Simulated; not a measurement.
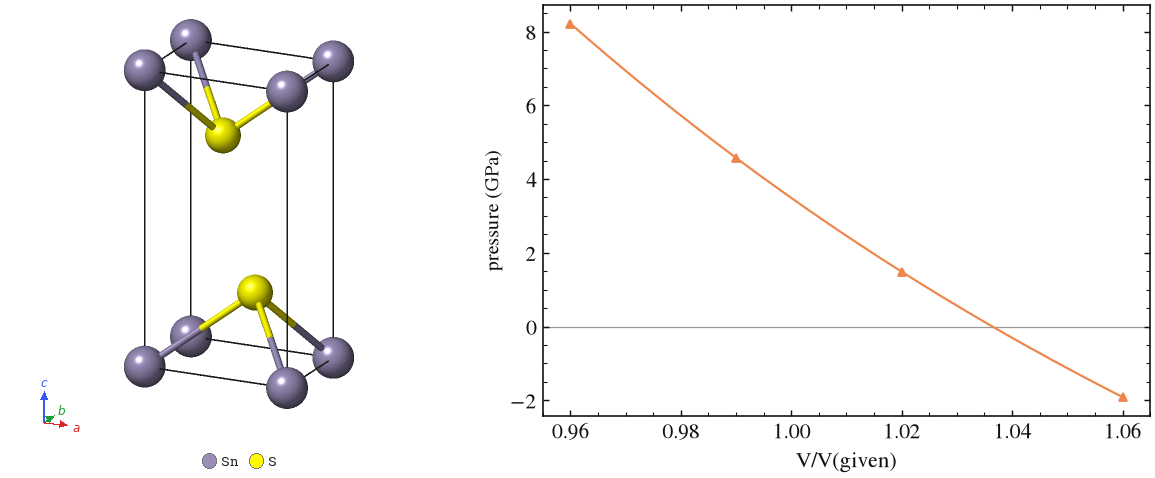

Calculation: periodic Kohn-Sham DFT of a crystal at fixed atoms, scaled to the stated factor times the given cell; pressure positive in compression. Level: LDA.

method frozen-core PAW; relativity scalar; k mesh 8×8×5; occupations Fermi–Dirac; smearing width 0.01 eV; wave cutoff 420 eV; PAW set soft_2.

Cell as given: a = 3.598 Å, b = 3.598 Å, c = 5.494 Å, α = 90.00°, β = 90.00°, γ = 120.00°; 3 atoms.

Figure. Pressure against V/V(given) for SnS₂, space group P-3m1 (No. 164). The conventional cell is drawn beside the plot.

V(given) is 20.53 Å³/atom.

The pressure falls from 8.2 GPa at V/V(given) 0.96 to −1.9 GPa at 1.06, and changes sign near 1.04.

Limits of the calculation: PAW files made with PBE; field gradient without spin-orbit coupling on heavy atoms; the atomic fractions, and in a volume scan the shape, are frozen while scaling, which makes layered, chain and framework solids too stiff.

Time and hardware: 4 timed runs behind this (inputs of 3 atoms) needed 4.4 to 5.5 s of wall time each, on one thread of Intel Xeon Platinum 8488C (Sapphire Rapids). The hosts were shared, so the times are rough. The program was a development build.
